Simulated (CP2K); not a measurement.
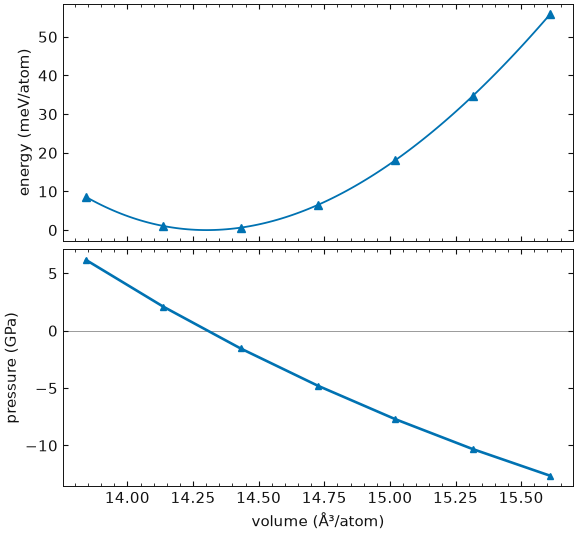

The picture above shows the energy and pressure against volume for BaZrO₃, space group Pm-3m (No. 221).

Cell as given: a = 4.191 Å, b = 4.191 Å, c = 4.191 Å, α = 90.00°, β = 90.00°, γ = 90.00°; 5 atoms.

How it was computed, with CP2K 2026.2: DFT in Gaussian orbitals with a plane-wave density, no spin polarisation; energies at scaled volumes of the given cell, shape and fractions fixed, counted from the fit's minimum, third-order Birch-Murnaghan fit. Level: LDA.

k mesh 6×6×6; occupations Fermi–Dirac; smearing width 0.05 eV; potentials GTH PADE with UZH TZVP basis; density cutoff 8163 eV; program settings ngrids 5, basis sets Ba TZVP-MOLOPT-PBE-GTH-q10, basis sets Zr TZVP-MOLOPT-PBE-GTH-q12, basis sets O TZVP-MOLOPT-PBE-GTH-q6, cutoff ry 600 Ry.

**What equilibrium volume and bulk modulus follow from the curve?**

A third-order Birch–Murnaghan fit gives V0 = 14.30 Å³/atom, B0 = 175 GPa and B′ = 4.5.

**How does the pressure vary with volume?**

It falls from 6.16 GPa at volume 13.84 Å³/atom to −12.63 GPa at 15.61 Å³/atom, and changes sign near 14.31 Å³/atom.

Run time: the LDA equation of state behind this (5 atoms in its input) needed 6.4 min (wall time) on 3 threads of Arm Neoverse V2. The host was shared with other jobs, which can slow a run.
